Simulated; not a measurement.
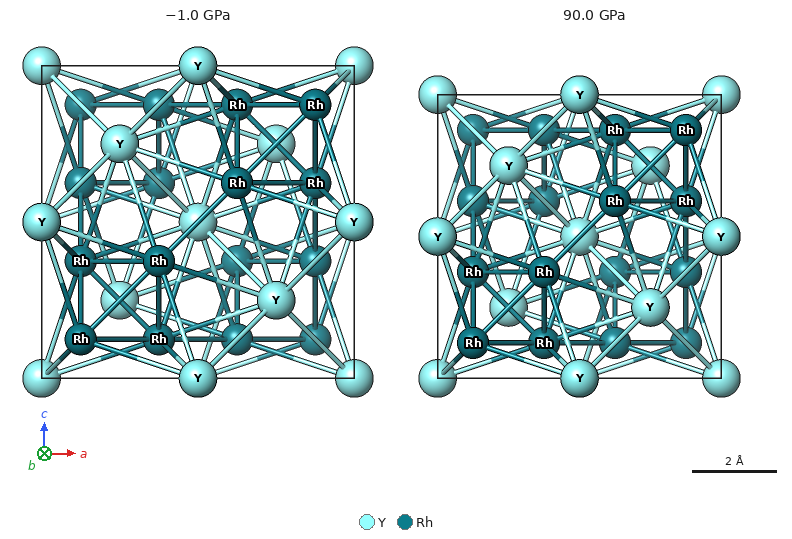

Solid YRh2 (set up in Fd-3m), relaxed (cell and atoms) at several target pressures. The picture shows the first and the last member. The picture is a ball-and-stick view of the conventional cell (4 times the calculation's cell), seen along the b axis. Lengths and directions refer to the drawn axes.

Computed with an electronic-structure code: DFT r2SCAN, scalar-relativistic, plane waves, PAW. Set-up: plane-wave cutoff 500 eV; k-point mesh 8 × 8 × 8 at −1.0 to 25.0, 10 × 10 × 10 at 50.0 and 90.0 GPa; occupations gaussian; smearing width 0.1 eV; no spin polarisation; cell and atoms relaxed; force threshold 0.008 eV/Å.

```csv
pressure (GPa),volume (Å³/atom),a (Å)
−1.0,17.673,7.513
0.0,17.566,7.498
1.0,17.462,7.483
4.0,17.164,7.441
12.0,16.501,7.344
25.0,?,?
50.0,14.470,7.029
90.0,13.207,6.818
```

**Estimate the missing row from the others, and compare with the calculation.**

Murnaghan's form V = V₀(1 + B′P/B₀)^(−1/B′), with V₀ = 17.566 Å³ from the row at zero pressure, fits the other rows with B₀ = 170 GPa and B′ = 3.99 (largest miss 0.011 Å³). At 25.0 GPa it gives 17.566 × (1 + 3.99 × 25.0/170)^(−1/3.99) = 15.647 Å³ per atom. The calculation gives 15.650 Å³/atom (a = 7.215 Å). The estimate is 0.003 Å³/atom too low. From the first member to the last: Y–Y 3.253 → 2.952 Å, Rh–Y 3.115 → 2.827 Å, Rh–Rh 2.656 → 2.411 Å.

The whole series:

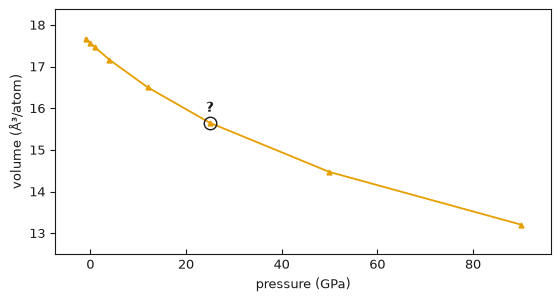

Whether another phase lies lower wasn't checked.

Timing: 8 of the runs behind this (inputs of 6 atoms) took 45 s to 2.3 min of wall time each (median 90 s), on one thread of Arm Neoverse V1. Among them: r2SCAN cell relaxation, 93 s. Launch command: `dft run input.yaml --threads 1 --pin off --max-ram 2560MiB --backend cpu --events-out ev --progress --plain --runs-dir out`. The hosts were shared, so the times are rough. The program was a development build.
